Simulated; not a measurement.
Geometry relaxation, with input and output: Ta₂Si (part 2 of 2)

The same run, continued: Ta₂Si (I4/mcm, 12 atoms in the cell); DFT PBE, scalar-relativistic, plane waves, PAW; cutoff 420 eV, 6×6×8 k-mesh, Gaussian smearing of 0.1 eV. The structure derives from a Materials Project entry. The run did not end well. It belongs to a series of runs on one base structure; here: biaxial strain in the a-b plane, c and atoms relaxed: -3.0 %.

Geometry of the input (Å; fractional positions):
```
6.0069  0.0000  0.0000
0.0000  6.0069  0.0000
0.0000  0.0000  5.1740
Ta 0.3366  0.1634  0.5000
Ta 0.8366  0.3366  0.5000
Ta 0.1634  0.3366  0.0000
Ta 0.6634  0.1634  0.0000
Ta 0.8366  0.6634  0.0000
Ta 0.3366  0.8366  0.0000
Ta 0.6634  0.8366  0.5000
Ta 0.1634  0.6634  0.5000
Si 0.0000  0.0000  0.2500
Si 0.0000  0.0000  0.7500
Si 0.5000  0.5000  0.7500
Si 0.5000  0.5000  0.2500
```

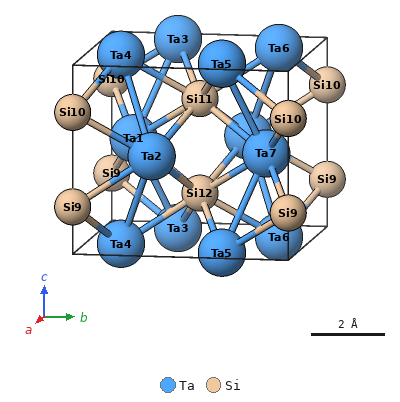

Figure 1. The geometry at step 3 of the log (ball-and-stick view of the cell of the calculation, seen slightly off an axis; atoms are numbered from 1 in the order of the input).

```
Step cancelled. What follows is not a result of the run: it is the report of the last solve that finished, which converged after 5 SCF iterations.
Free energy (F): -82007.605391 eV
Harris-Foulkes:  -82007.605391 eV  (|F-HF|=7.42e-10)
Internal energy: -82007.578212 eV  (E = F + TS)
E sigma→0 (E₀):  -82007.591802 eV
Entropy (-TS):   -0.027179 eV (-2.265 meV/atom)
Fermi energy:    17.843789 eV
--- Per-component energies (eV) ---
  E_band       = -792.880473
  E_kinetic    = 3115.429593
  E_local      = -4893.142759  (includes V_loc(G=0)·N_el)
  E_nonlocal   = 220.146866
  E_hartree    = 1760.221775
  E_xc         = -1982.741146
  E_vxc        = -1838.330344  (∫ρ·V_xc dr)
  E_paw        = -69226.525536  (= ΣΔE_a)
  E_vpaw       = -917.427656  (= ΣTr[D̂ρ^β])
  E_aug_tail   = 0.001285  (compensation charges beyond the density's cutoff)
  E_ewald      = -11000.968291
  E_smearing   = -0.027179  (= −TS)
  E_closure    = -0.000000  (closes the sum)
  Σ components = -82007.605391   (vs F -82007.605391, Δ=0.00e0)
--- Forces (eV/Å), atoms counted from 1 ---
  atom   1  Ta     0.00845403    -0.00845403     0.00000000
  atom   2  Ta     0.00845403     0.00845403     0.00000000
  atom   3  Ta    -0.00845403     0.00845403     0.00000000
  atom   4  Ta    -0.00845403    -0.00845403     0.00000000
  atom   5  Ta     0.00845403    -0.00845403     0.00000000
  atom   6  Ta     0.00845403     0.00845403     0.00000000
  atom   7  Ta    -0.00845403     0.00845403     0.00000000
  atom   8  Ta    -0.00845403    -0.00845403     0.00000000
  atom   9  Si     0.00000000     0.00000000     0.00000000
  atom  10  Si     0.00000000     0.00000000    -0.00000000
  atom  11  Si     0.00000000     0.00000000     0.00000000
  atom  12  Si     0.00000000     0.00000000    -0.00000000
  max |Σ_I F_I| component: 4.34e-17 eV/Å
--- Stress (GPa, compression-positive) ---
       11.383785      -0.000000       0.000000
       -0.000000      11.383785       0.000000
        0.000000       0.000000       0.020272
  P = ⅓ Tr σ = 7.5959 GPa (75.959 kbar)
--- Band table (eV; the first three rows and the last of 50) ---
  k-point 0: bands = ["-49.8113", "-49.7682", "-49.7670", "-49.7577", "-49.7544", "-49.7544", "-49.7269", "-49.7269", "-16.7064", "-16.6516", "-16.5968", "-16.5945", "-16.5348", "-16.5348", "-16.4812", "-16.4812", "-16.4745", "-16.4595", "-16.4595", "-16.4332", "-16.3706", "-16.2760", "-16.2639", "-16.2564", "-16.2442", "-16.0943", "-16.0943", "-16.0487", "-15.9792", "-15.9792", "-15.8815", "-15.8815", "5.8934", "8.2008", "10.0901", "10.5698", "11.6311", "11.6311", "11.7256", "13.0463", "13.2949", "13.7979", "13.7979", "14.1065", "14.1065", "14.7796", "15.0413", "15.0413", "15.1250", "15.5047", "15.5047", "15.6241", "16.0291", "16.6161", "16.6786", "17.0517", "17.0794", "17.0794", "17.5157", "17.8411", "18.1835", "18.3270", "18.6399", "18.6399", "18.7076", "19.6054", "19.6054", "19.7229", "19.7434", "19.7478", "19.7478", "21.1527"]
  k-point 1: bands = ["-49.8097", "-49.7687", "-49.7678", "-49.7581", "-49.7534", "-49.7534", "-49.7280", "-49.7280", "-16.6832", "-16.6450", "-16.6193", "-16.6110", "-16.5537", "-16.5537", "-16.4813", "-16.4678", "-16.4678", "-16.4472", "-16.4472", "-16.4277", "-16.3427", "-16.2748", "-16.2698", "-16.2454", "-16.2433", "-16.1139", "-16.1139", "-16.0741", "-15.9650", "-15.9650", "-15.8827", "-15.8827", "5.9929", "8.2470", "9.9492", "9.9520", "11.6601", "11.6601", "12.3749", "13.2800", "13.3974", "13.5856", "13.5856", "14.2094", "14.2094", "14.6294", "14.7998", "15.1755", "15.1755", "15.5324", "15.5324", "15.5735", "16.3799", "16.5360", "16.7767", "17.0739", "17.0739", "17.3322", "17.4614", "17.5673", "17.9788", "18.4877", "18.4877", "18.6598", "18.7240", "19.2262", "19.5462", "19.5462", "19.8082", "19.8082", "19.9757", "20.9575"]
  k-point 2: bands = ["-49.8048", "-49.7735", "-49.7667", "-49.7592", "-49.7504", "-49.7504", "-49.7310", "-49.7310", "-16.6599", "-16.6471", "-16.6261", "-16.6171", "-16.5698", "-16.5698", "-16.5008", "-16.4905", "-16.4905", "-16.4127", "-16.3877", "-16.3877", "-16.2872", "-16.2860", "-16.2713", "-16.2488", "-16.2176", "-16.1559", "-16.1559", "-16.1453", "-15.9396", "-15.9396", "-15.8863", "-15.8863", "6.2861", "8.3839", "9.0296", "9.6294", "11.7607", "11.7607", "13.1436", "13.1436", "13.3733", "13.6921", "13.8909", "14.3161", "14.3515", "14.4851", "14.4851", "15.4121", "15.4121", "15.4214", "15.5921", "15.5921", "16.5436", "16.8350", "16.8435", "16.9730", "16.9730", "17.2106", "17.2771", "17.6148", "18.0566", "18.1363", "18.2597", "18.2597", "18.5741", "19.2918", "19.2918", "19.3635", "20.0671", "20.0671", "20.4236", "20.5647"]
  k-point 49: bands = ["-49.7760", "-49.7760", "-49.7760", "-49.7760", "-49.7408", "-49.7408", "-49.7408", "-49.7408", "-16.5679", "-16.5679", "-16.5679", "-16.5679", "-16.5469", "-16.5469", "-16.5469", "-16.5469", "-16.4029", "-16.4029", "-16.4029", "-16.4029", "-16.2679", "-16.2679", "-16.2679", "-16.2679", "-16.2496", "-16.2496", "-16.2496", "-16.2496", "-15.9140", "-15.9140", "-15.9140", "-15.9140", "8.1885", "8.1885", "8.1885", "8.1885", "12.1054", "12.1054", "12.1054", "12.1054", "14.4800", "14.4800", "14.4800", "14.4800", "14.7818", "14.7818", "14.7818", "14.7818", "15.7611", "15.7611", "15.7611", "15.7611", "15.9694", "15.9694", "15.9694", "15.9694", "16.8661", "16.8661", "16.8661", "16.8661", "18.6703", "18.6703", "18.6703", "18.6703", "19.5958", "19.5958", "19.5958", "19.5958", "20.6882", "20.6882", "20.6882", "20.6882"]
End of that report.
Error: SIGTERM received: cancelled by the caller after 4 completed ionic steps
```

Trajectory as extended XYZ (Å, eV, eV/Å), 4 frames, from step=1 to step=4
```
12
Lattice="6.0069 0.0000 0.0000 0.0000 6.0069 0.0000 0.0000 0.0000 5.1740" Properties=species:S:1:pos:R:3:forces:R:3 step=1 energy=-82007.57240 pressure_GPa=10.65
Ta    2.0220    0.9814    2.5870    0.0220  -0.0220   0.0000
Ta    5.0255    2.0220    2.5870    0.0220   0.0220   0.0000
Ta    0.9814    2.0220    0.0000   -0.0220   0.0220   0.0000
Ta    3.9849    0.9814    0.0000   -0.0220  -0.0220   0.0000
Ta    5.0255    3.9849    0.0000    0.0220  -0.0220   0.0000
Ta    2.0220    5.0255    0.0000    0.0220   0.0220   0.0000
Ta    3.9849    5.0255    2.5870   -0.0220   0.0220   0.0000
Ta    0.9814    3.9849    2.5870   -0.0220  -0.0220   0.0000
Si    0.0000    0.0000    1.2935    0.0000   0.0000   0.0000
Si    0.0000    0.0000    3.8805    0.0000   0.0000   0.0000
Si    3.0034    3.0034    3.8805    0.0000   0.0000   0.0000
Si    3.0034    3.0034    1.2935    0.0000   0.0000   0.0000
12
Lattice="6.0069 0.0000 0.0000 0.0000 6.0069 0.0000 0.0000 0.0000 5.2979" Properties=species:S:1:pos:R:3:forces:R:3 step=2 energy=-82007.58211 pressure_GPa=5.39
Ta    2.0169    0.9865    2.6490    0.0664  -0.0664   0.0000
Ta    5.0204    2.0169    2.6490    0.0664   0.0664   0.0000
Ta    0.9865    2.0169    0.0000   -0.0664   0.0664   0.0000
Ta    3.9900    0.9865    0.0000   -0.0664  -0.0664   0.0000
Ta    5.0204    3.9900    0.0000    0.0664  -0.0664   0.0000
Ta    2.0169    5.0204    0.0000    0.0664   0.0664   0.0000
Ta    3.9900    5.0204    2.6490   -0.0664   0.0664   0.0000
Ta    0.9865    3.9900    2.6490   -0.0664  -0.0664   0.0000
Si    0.0000    0.0000    1.3245    0.0000   0.0000   0.0000
Si    0.0000    0.0000    3.9735    0.0000   0.0000   0.0000
Si    3.0034    3.0034    3.9735    0.0000   0.0000   0.0000
Si    3.0034    3.0034    1.3245    0.0000   0.0000   0.0000
12
Lattice="6.0069 0.0000 0.0000 0.0000 6.0069 0.0000 0.0000 0.0000 5.2465" Properties=species:S:1:pos:R:3:forces:R:3 step=3 energy=-82007.60434 pressure_GPa=7.40
Ta    2.0242    0.9793    2.6233   -0.0461   0.0461   0.0000
Ta    5.0276    2.0242    2.6233   -0.0461  -0.0461   0.0000
Ta    0.9793    2.0242    0.0000    0.0461  -0.0461   0.0000
Ta    3.9827    0.9793    0.0000    0.0461   0.0461   0.0000
Ta    5.0276    3.9827    0.0000   -0.0461   0.0461   0.0000
Ta    2.0242    5.0276    0.0000   -0.0461  -0.0461   0.0000
Ta    3.9827    5.0276    2.6233    0.0461  -0.0461   0.0000
Ta    0.9793    3.9827    2.6233    0.0461   0.0461   0.0000
Si    0.0000    0.0000    1.3116    0.0000   0.0000   0.0000
Si    0.0000    0.0000    3.9349    0.0000   0.0000   0.0000
Si    3.0034    3.0034    3.9349    0.0000   0.0000   0.0000
Si    3.0034    3.0034    1.3116    0.0000   0.0000   0.0000
12
Lattice="6.0069 0.0000 0.0000 0.0000 6.0069 0.0000 0.0000 0.0000 5.2415" Properties=species:S:1:pos:R:3:forces:R:3 step=4 energy=-82007.60539 pressure_GPa=7.66
Ta    2.0214    0.9821    2.6207    0.0085  -0.0085   0.0000
Ta    5.0248    2.0214    2.6207    0.0085   0.0085   0.0000
Ta    0.9821    2.0214    0.0000   -0.0085   0.0085   0.0000
Ta    3.9855    0.9821    0.0000   -0.0085  -0.0085   0.0000
Ta    5.0248    3.9855    0.0000    0.0085  -0.0085   0.0000
Ta    2.0214    5.0248    0.0000    0.0085   0.0085   0.0000
Ta    3.9855    5.0248    2.6207   -0.0085   0.0085   0.0000
Ta    0.9821    3.9855    2.6207   -0.0085  -0.0085   0.0000
Si    0.0000    0.0000    1.3104    0.0000   0.0000   0.0000
Si    0.0000    0.0000    3.9311    0.0000   0.0000   0.0000
Si    3.0034    3.0034    3.9311    0.0000   0.0000   0.0000
Si    3.0034    3.0034    1.3104    0.0000   0.0000   0.0000
```

What the run reported

```json
{"quantity": "outcome", "value": "stopped at the time limit"}
{"quantity": "space group (tolerance 0.01 Å)", "value": "I4/mcm (140)"}
{"quantity": "final cell", "value": "a = 6.007 Å, b = 6.007 Å, c = 5.241 Å, α = 90.00°, β = 90.00°, γ = 90.00°"}
{"quantity": "wall time", "value": "3.8 min"}
{"quantity": "peak memory", "value": "0.78 GiB"}
```

What went wrong

The run was cut off by its time limit, so the output is incomplete.

Hardware used: one thread of AMD EPYC 7R43 (Zen 3). The host was shared with other jobs. The program was a development build.
